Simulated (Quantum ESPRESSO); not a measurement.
## BaTiO3: optical-spectrum calculation (part 2 of 2)

Continued. System: BaTiO3 (5 atoms in the cell). Method: Kohn-Sham DFT of a periodic cell, LDA, spin-orbit coupling, PseudoDojo 0.4 FR PBE stringent, no spin polarisation (Quantum ESPRESSO 7.5); cutoff 1251.72 eV, 2×2×2 k-mesh, fermi-dirac of 0.05 eV. The structure derives from an entry of the Crystallography Open Database. The settings are looser than a standard set-up, so the numbers are not reference values.

Geometry of the input (Å; fractional positions):
```
3.9998  0.0000  0.0000
0.0000  3.9998  0.0000
0.0000  0.0000  4.0180
Ba 0.0000  0.0000  0.0000
Ti 0.5000  0.5000  0.4900
O  0.0000  0.5000  0.5170
O  0.5000  0.0000  0.5170
O  0.5000  0.5000  0.0190
```

### Log, continued
```
   -46.3387 -46.3387 -23.1023 -23.1023 -22.4683 -22.4683 -22.4320 -22.4320
   -14.1979 -14.1979  -6.8885  -6.8885  -5.9098  -5.9098  -5.5960  -5.5960
    -0.7138  -0.7138   1.1399   1.1399   1.3017   1.3017   6.1150   6.1150
     7.3255   7.3255   7.3710   7.3710   7.9943   7.9943   8.2172   8.2172
     8.2960   8.2960   8.4515   8.4515   9.2584   9.2584   9.3905   9.3905
    12.1199  12.1199  13.5831  13.5831  13.6398  13.6398  14.1687  14.1687
    16.0217  16.0217  17.1456  17.1456  17.6153  17.6153  18.2906  18.2906
    19.7100  19.7100  19.8010  19.8010  21.5251  21.5251  23.2101  23.2101
    23.2387  23.2387  26.4411  26.4411  26.8705  26.8705  27.2349  27.2349
    27.4838  27.4838  28.6630  28.6630  28.7388  28.7388  30.0943  30.0943
    30.2339  30.2339  30.6491  30.6491  31.2581  31.2581  33.6166  33.6166
    34.6413

     occupation numbers
     1.0000   1.0000   1.0000   1.0000   1.0000   1.0000   1.0000   1.0000
     1.0000   1.0000   1.0000   1.0000   1.0000   1.0000   1.0000   1.0000
     1.0000   1.0000   1.0000   1.0000   1.0000   1.0000   1.0000   1.0000
     1.0000   1.0000   1.0000   1.0000   1.0000   1.0000   1.0000   1.0000
     1.0000   1.0000   1.0000   1.0000   1.0000   1.0000   1.0000   1.0000
     0.0000   0.0000   0.0000   0.0000   0.0000   0.0000   0.0000   0.0000
     0.0000   0.0000   0.0000   0.0000   0.0000   0.0000   0.0000   0.0000
     0.0000   0.0000   0.0000   0.0000   0.0000   0.0000   0.0000   0.0000
     0.0000   0.0000   0.0000   0.0000   0.0000   0.0000   0.0000   0.0000
     0.0000   0.0000   0.0000   0.0000   0.0000   0.0000   0.0000   0.0000
     0.0000   0.0000   0.0000   0.0000   0.0000   0.0000   0.0000   0.0000
     0.0000

          k = 0.0000-0.5000-0.4977 (  6456 PWs)   bands (ev):

   -46.3378 -46.3378 -23.1160 -23.1160 -22.4853 -22.4853 -22.4461 -22.4461
   -14.1181 -14.1181  -6.2472  -6.2472  -5.9356  -5.9356  -5.8502  -5.8502
    -0.8281  -0.8281   0.8639   0.8639   1.2361   1.2361   5.7821   5.7821
     6.0013   6.0013   6.2734   6.2734   7.2888   7.2888   7.4301   7.4301
     8.4559   8.4559   9.2724   9.2724   9.4252   9.4252  10.0726  10.0726
    13.6074  13.6074  13.6698  13.6698  14.0172  14.0172  14.9465  14.9465
    17.8422  17.8422  17.9189  17.9189  18.2743  18.2743  19.9640  19.9640
    20.0522  20.0522  21.0741  21.0741  22.7694  22.7694  23.1880  23.1880
    23.3081  23.3081  23.3371  23.3371  23.4855  23.4855  23.9941  23.9941
    27.0835  27.0835  27.5382  27.5382  30.4250  30.4250  30.7017  30.7017
    30.8411  30.8411  30.9091  30.9091  32.8284  32.8284  33.0736  33.0736
    34.0438

     occupation numbers
     1.0000   1.0000   1.0000   1.0000   1.0000   1.0000   1.0000   1.0000
     1.0000   1.0000   1.0000   1.0000   1.0000   1.0000   1.0000   1.0000
     1.0000   1.0000   1.0000   1.0000   1.0000   1.0000   1.0000   1.0000
     1.0000   1.0000   1.0000   1.0000   1.0000   1.0000   1.0000   1.0000
     1.0000   1.0000   1.0000   1.0000   1.0000   1.0000   1.0000   1.0000
     0.0000   0.0000   0.0000   0.0000   0.0000   0.0000   0.0000   0.0000
     0.0000   0.0000   0.0000   0.0000   0.0000   0.0000   0.0000   0.0000
     0.0000   0.0000   0.0000   0.0000   0.0000   0.0000   0.0000   0.0000
     0.0000   0.0000   0.0000   0.0000   0.0000   0.0000   0.0000   0.0000
     0.0000   0.0000   0.0000   0.0000   0.0000   0.0000   0.0000   0.0000
     0.0000   0.0000   0.0000   0.0000   0.0000   0.0000   0.0000   0.0000
     0.0000

          k =-0.5000 0.0000 0.0000 (  6468 PWs)   bands (ev):

   -46.3387 -46.3387 -23.1023 -23.1023 -22.4683 -22.4683 -22.4320 -22.4320
   -14.1979 -14.1979  -6.8885  -6.8885  -5.9099  -5.9099  -5.5959  -5.5959
    -0.7138  -0.7138   1.1399   1.1399   1.3017   1.3017   6.1151   6.1151
     7.3255   7.3255   7.3709   7.3709   7.9944   7.9944   8.2172   8.2172
     8.2960   8.2960   8.4515   8.4515   9.2584   9.2584   9.3905   9.3905
    12.1199  12.1199  13.5832  13.5832  13.6398  13.6398  14.1687  14.1687
    16.0217  16.0217  17.1456  17.1456  17.6153  17.6153  18.2906  18.2906
    19.7099  19.7099  19.8010  19.8010  21.5251  21.5251  23.2101  23.2101
    23.2388  23.2388  26.4411  26.4411  26.8705  26.8705  27.2349  27.2349
    27.4838  27.4838  28.6630  28.6630  28.7388  28.7388  30.0943  30.0943
    30.2339  30.2339  30.6491  30.6491  31.2581  31.2581  33.6166  33.6166
    34.6365

     occupation numbers
     1.0000   1.0000   1.0000   1.0000   1.0000   1.0000   1.0000   1.0000
     1.0000   1.0000   1.0000   1.0000   1.0000   1.0000   1.0000   1.0000
     1.0000   1.0000   1.0000   1.0000   1.0000   1.0000   1.0000   1.0000
     1.0000   1.0000   1.0000   1.0000   1.0000   1.0000   1.0000   1.0000
     1.0000   1.0000   1.0000   1.0000   1.0000   1.0000   1.0000   1.0000
     0.0000   0.0000   0.0000   0.0000   0.0000   0.0000   0.0000   0.0000
     0.0000   0.0000   0.0000   0.0000   0.0000   0.0000   0.0000   0.0000
     0.0000   0.0000   0.0000   0.0000   0.0000   0.0000   0.0000   0.0000
     0.0000   0.0000   0.0000   0.0000   0.0000   0.0000   0.0000   0.0000
     0.0000   0.0000   0.0000   0.0000   0.0000   0.0000   0.0000   0.0000
     0.0000   0.0000   0.0000   0.0000   0.0000   0.0000   0.0000   0.0000
     0.0000

          k =-0.5000 0.0000-0.4977 (  6456 PWs)   bands (ev):

   -46.3378 -46.3378 -23.1160 -23.1160 -22.4853 -22.4853 -22.4461 -22.4461
   -14.1181 -14.1181  -6.2473  -6.2473  -5.9356  -5.9356  -5.8502  -5.8502
    -0.8281  -0.8281   0.8639   0.8639   1.2361   1.2361   5.7821   5.7821
     6.0013   6.0013   6.2735   6.2735   7.2888   7.2888   7.4301   7.4301
     8.4559   8.4559   9.2724   9.2724   9.4251   9.4251  10.0727  10.0727
    13.6074  13.6074  13.6698  13.6698  14.0172  14.0172  14.9465  14.9465
    17.8422  17.8422  17.9189  17.9189  18.2744  18.2744  19.9640  19.9640
    20.0522  20.0522  21.0741  21.0741  22.7694  22.7694  23.1879  23.1879
    23.3081  23.3081  23.3371  23.3371  23.4855  23.4855  23.9941  23.9941
    27.0835  27.0835  27.5382  27.5382  30.4250  30.4250  30.7017  30.7017
    30.8411  30.8411  30.9091  30.9091  32.8284  32.8284  33.0736  33.0736
    34.0438

     occupation numbers
     1.0000   1.0000   1.0000   1.0000   1.0000   1.0000   1.0000   1.0000
     1.0000   1.0000   1.0000   1.0000   1.0000   1.0000   1.0000   1.0000
     1.0000   1.0000   1.0000   1.0000   1.0000   1.0000   1.0000   1.0000
     1.0000   1.0000   1.0000   1.0000   1.0000   1.0000   1.0000   1.0000
     1.0000   1.0000   1.0000   1.0000   1.0000   1.0000   1.0000   1.0000
     0.0000   0.0000   0.0000   0.0000   0.0000   0.0000   0.0000   0.0000
     0.0000   0.0000   0.0000   0.0000   0.0000   0.0000   0.0000   0.0000
     0.0000   0.0000   0.0000   0.0000   0.0000   0.0000   0.0000   0.0000
     0.0000   0.0000   0.0000   0.0000   0.0000   0.0000   0.0000   0.0000
     0.0000   0.0000   0.0000   0.0000   0.0000   0.0000   0.0000   0.0000
     0.0000   0.0000   0.0000   0.0000   0.0000   0.0000   0.0000   0.0000
     0.0000

          k =-0.5000-0.5000 0.0000 (  6464 PWs)   bands (ev):

   -46.3377 -46.3377 -23.1164 -23.1164 -22.4842 -22.4842 -22.4485 -22.4485
   -14.1141 -14.1141  -6.3148  -6.3148  -5.8624  -5.8624  -5.8415  -5.8415
    -0.8391  -0.8391   0.8436   0.8436   1.2289   1.2289   5.7717   5.7717
     6.0422   6.0422   6.2830   6.2830   7.3896   7.3896   7.3928   7.3928
     8.4304   8.4304   9.1891   9.1891   9.3438   9.3438  10.1618  10.1618
    13.6396  13.6396  13.6576  13.6576  14.0154  14.0154  14.8320  14.8320
    17.8836  17.8836  17.8876  17.8876  18.3254  18.3254  19.9563  19.9563
    20.0314  20.0314  21.1315  21.1315  22.7976  22.7976  23.2171  23.2171
    23.3088  23.3088  23.3208  23.3208  23.5512  23.5512  23.9305  23.9305
    27.1588  27.1588  27.5920  27.5920  30.6764  30.6764  30.6950  30.6950
    30.7054  30.7054  30.8939  30.8939  33.0996  33.0996  33.1369  33.1369
    33.9214

     occupation numbers
     1.0000   1.0000   1.0000   1.0000   1.0000   1.0000   1.0000   1.0000
     1.0000   1.0000   1.0000   1.0000   1.0000   1.0000   1.0000   1.0000
     1.0000   1.0000   1.0000   1.0000   1.0000   1.0000   1.0000   1.0000
     1.0000   1.0000   1.0000   1.0000   1.0000   1.0000   1.0000   1.0000
     1.0000   1.0000   1.0000   1.0000   1.0000   1.0000   1.0000   1.0000
     0.0000   0.0000   0.0000   0.0000   0.0000   0.0000   0.0000   0.0000
     0.0000   0.0000   0.0000   0.0000   0.0000   0.0000   0.0000   0.0000
     0.0000   0.0000   0.0000   0.0000   0.0000   0.0000   0.0000   0.0000
     0.0000   0.0000   0.0000   0.0000   0.0000   0.0000   0.0000   0.0000
     0.0000   0.0000   0.0000   0.0000   0.0000   0.0000   0.0000   0.0000
     0.0000   0.0000   0.0000   0.0000   0.0000   0.0000   0.0000   0.0000
     0.0000

          k =-0.5000-0.5000-0.4977 (  6488 PWs)   bands (ev):

   -46.3368 -46.3368 -23.1292 -23.1292 -22.4828 -22.4828 -22.4816 -22.4816
   -14.0451 -14.0451  -5.7537  -5.7537  -5.6728  -5.6728  -5.6578  -5.6578
    -1.5439  -1.5439   0.0693   0.0693   0.0883   0.0883   5.5834   5.5834
     6.2841   6.2841   6.3003   6.3003   7.4358   7.4358   7.9218   7.9218
     7.9408   7.9408  10.1375  10.1375  10.1497  10.1497  10.2382  10.2382
    14.2831  14.2831  14.2943  14.2943  14.2992  14.2992  16.6029  16.6029
    16.7285  16.7285  16.7825  16.7825  17.8838  17.8838  18.0661  18.0661
    20.4168  20.4168  20.4676  20.4676  22.4219  22.4219  24.3489  24.3489
    24.7671  24.7671  24.8214  24.8214  24.9357  24.9357  27.7462  27.7462
    27.7794  27.7794  27.7870  27.7870  28.6440  28.6440  28.6441  28.6441
    28.7149  28.7149  30.2997  30.2997  30.5839  30.5839  30.6518  30.6518
    33.2518

     occupation numbers
     1.0000   1.0000   1.0000   1.0000   1.0000   1.0000   1.0000   1.0000
     1.0000   1.0000   1.0000   1.0000   1.0000   1.0000   1.0000   1.0000
     1.0000   1.0000   1.0000   1.0000   1.0000   1.0000   1.0000   1.0000
     1.0000   1.0000   1.0000   1.0000   1.0000   1.0000   1.0000   1.0000
     1.0000   1.0000   1.0000   1.0000   1.0000   1.0000   1.0000   1.0000
     0.0000   0.0000   0.0000   0.0000   0.0000   0.0000   0.0000   0.0000
     0.0000   0.0000   0.0000   0.0000   0.0000   0.0000   0.0000   0.0000
     0.0000   0.0000   0.0000   0.0000   0.0000   0.0000   0.0000   0.0000
     0.0000   0.0000   0.0000   0.0000   0.0000   0.0000   0.0000   0.0000
     0.0000   0.0000   0.0000   0.0000   0.0000   0.0000   0.0000   0.0000
     0.0000   0.0000   0.0000   0.0000   0.0000   0.0000   0.0000   0.0000
     0.0000

     the Fermi energy is    11.0003 ev

!    total energy              =    -274.08671456 Ry
     estimated scf accuracy    <          3.8E-10 Ry
     smearing contrib. (-TS)   =      -0.00000001 Ry
     internal energy E=F+TS    =    -274.08671455 Ry

     The total energy is F=E-TS. E is the sum of the following terms:
     one-electron contribution =     -70.82101451 Ry
     hartree contribution      =      58.91616831 Ry
     xc contribution           =     -55.18190790 Ry
     ewald contribution        =    -206.99996045 Ry

     convergence has been achieved in  12 iterations

     Forces acting on atoms (cartesian axes, Ry/au):

     atom    1 type  1   force =     0.00000001    0.00000001   -0.00364952
     atom    2 type  2   force =    -0.00000002    0.00000003   -0.08282959
     atom    3 type  3   force =    -0.00000002   -0.00000003    0.01927426
     atom    4 type  3   force =     0.00000000    0.00000000    0.01927363
     atom    5 type  3   force =     0.00000002   -0.00000002    0.04793122
     The non-local contrib.  to forces
     atom    1 type  1   force =     0.00000001    0.00000001    0.00973845
     atom    2 type  2   force =    -0.00000003    0.00000002   -0.02152829
     atom    3 type  3   force =    -0.00000003   -0.00000004   -0.06814614
     atom    4 type  3   force =    -0.00000001    0.00000002   -0.06814563
     atom    5 type  3   force =     0.00000002   -0.00000001    0.21764131
     The ionic contribution  to forces
     atom    1 type  1   force =    -0.00000000   -0.00000000    0.25274927
     atom    2 type  2   force =     0.00000000    0.00000000    1.19613807
     atom    3 type  3   force =    -0.00000000   -0.00000000    0.45641315
     atom    4 type  3   force =    -0.00000000   -0.00000000    0.45641315
     atom    5 type  3   force =     0.00000000    0.00000000   -2.36171364
     The local contribution  to forces
     atom    1 type  1   force =    -0.00000002    0.00000001   -0.26661015
     atom    2 type  2   force =     0.00000000   -0.00000001   -1.25848348
     atom    3 type  3   force =    -0.00000001   -0.00000002   -0.37161685
     atom    4 type  3   force =     0.00000001    0.00000000   -0.37161912
     atom    5 type  3   force =    -0.00000002   -0.00000003    2.19356454
     The core correction contribution to forces
     atom    1 type  1   force =    -0.00000000   -0.00000000    0.00046921
     atom    2 type  2   force =     0.00000000   -0.00000000    0.00104771
     atom    3 type  3   force =     0.00000000    0.00000000    0.00262570
     atom    4 type  3   force =    -0.00000000   -0.00000000    0.00262563
     atom    5 type  3   force =    -0.00000000   -0.00000000   -0.00157032
     The Hubbard contrib.    to forces
     atom    1 type  1   force =     0.00000000    0.00000000    0.00000000
     atom    2 type  2   force =     0.00000000    0.00000000    0.00000000
     atom    3 type  3   force =     0.00000000    0.00000000    0.00000000
     atom    4 type  3   force =     0.00000000    0.00000000    0.00000000
     atom    5 type  3   force =     0.00000000    0.00000000    0.00000000
     The SCF correction term to forces
     atom    1 type  1   force =     0.00000001   -0.00000001    0.00000209
     atom    2 type  2   force =    -0.00000001    0.00000003   -0.00000519
     atom    3 type  3   force =     0.00000000    0.00000003   -0.00000320
     atom    4 type  3   force =    -0.00000000   -0.00000002   -0.00000200
     atom    5 type  3   force =     0.00000001    0.00000002    0.00000773

     Total force =     0.099571     Total SCF correction =     0.000010

     Computing stress (Cartesian axis) and pressure

          total   stress  (Ry/bohr**3)                   (kbar)     P=      -46.93
  -0.00035497  -0.00000000   0.00000000          -52.22       -0.00        0.00
  -0.00000000  -0.00035500   0.00000000           -0.00      -52.22        0.00
   0.00000000   0.00000000  -0.00024708            0.00        0.00      -36.35

     kinetic stress (kbar)  28299.39     -0.00     -0.00
                               -0.00  28299.38      0.00
                               -0.00      0.00  28398.33

     local   stress (kbar)  -6717.44      0.00      0.00
                                0.00  -6717.46      0.00
                                0.00      0.00  -6845.68

     nonloc. stress (kbar)    476.18     -0.00      0.00
                               -0.00    476.18      0.00
                                0.00      0.00    432.72

     hartree stress (kbar)   6659.89     -0.00     -0.00
                               -0.00   6659.92     -0.00
                               -0.00     -0.00   6659.44

     exc-cor stress (kbar)   -872.69      0.00      0.00
                                0.00   -872.69      0.00
                                0.00      0.00   -872.69

     corecor stress (kbar)  -4468.83      0.00      0.00
                                0.00  -4468.83      0.00
                                0.00      0.00  -4469.48

     ewald   stress (kbar) -23428.71     -0.00     -0.00
                               -0.00 -23428.71     -0.00
                               -0.00     -0.00 -23338.99

     hubbard stress (kbar)      0.00      0.00      0.00
                                0.00      0.00      0.00
                                0.00      0.00      0.00

     DFT-D   stress (kbar)      0.00      0.00      0.00
                                0.00      0.00      0.00
                                0.00      0.00      0.00

     XDM     stress (kbar)      0.00      0.00      0.00
                                0.00      0.00      0.00
                                0.00      0.00      0.00

     dft-nl  stress (kbar)      0.00      0.00      0.00
                                0.00      0.00      0.00
                                0.00      0.00      0.00

     TS-vdW  stress (kbar)      0.00      0.00      0.00
                                0.00      0.00      0.00
                                0.00      0.00      0.00

     MDB     stress (kbar)      0.00      0.00      0.00
                                0.00      0.00      0.00
                                0.00      0.00      0.00

     3D-RISM stress (kbar)      0.00      0.00      0.00
                                0.00      0.00      0.00
                                0.00      0.00      0.00

=------------------------------------------------------------------------------=
   JOB DONE.
=------------------------------------------------------------------------------=
```

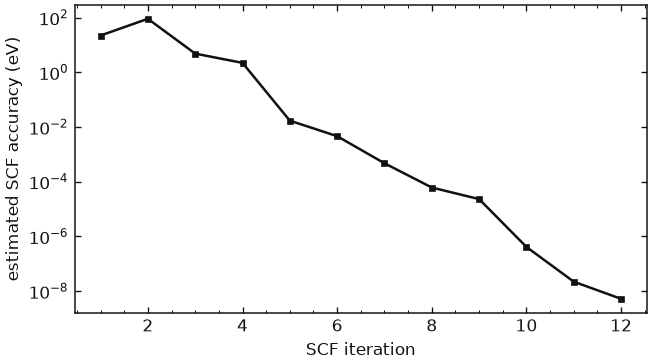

Figure 1. Convergence of the self-consistent field: estimated SCF accuracy against the iteration. The field takes 12 iterations in all.

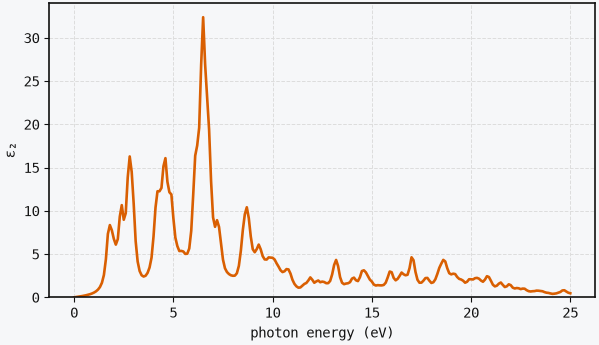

Figure 2. Imaginary part of the dielectric function (first component that the program prints). The highest peak, 32.4, lies at 6.50 eV.

### Key numbers

| quantity | value |
| --- | --- |
| outcome | converged |
| space group (tolerance 0.01 Å) | P4mm (99) |
| electrons treated | 40 |
| free energy | −3729.1397 eV |
| Fermi energy | 11.000 eV |
| gap on the k-point mesh | 1.50 eV |
| pressure | −4.69 GPa |
| largest force (length of the vector) | 2.130 eV/Å |
| hardware | 1 thread of Arm Neoverse V1, 24 GiB of memory available, shared host |
| wall time | 3.5 min |
| peak memory | 0.37 GiB |

Settings chosen away from the usual ones: verbose set to true; k set to [2, 2, 2] (from [3, 3, 3]). The settings depart from the standard set-up of this series, which can bear on the numbers. The record of the run, not the program, notes: potentials made for another functional. Points of doubt noted for this run: coarse mesh; potentials made for another functional.
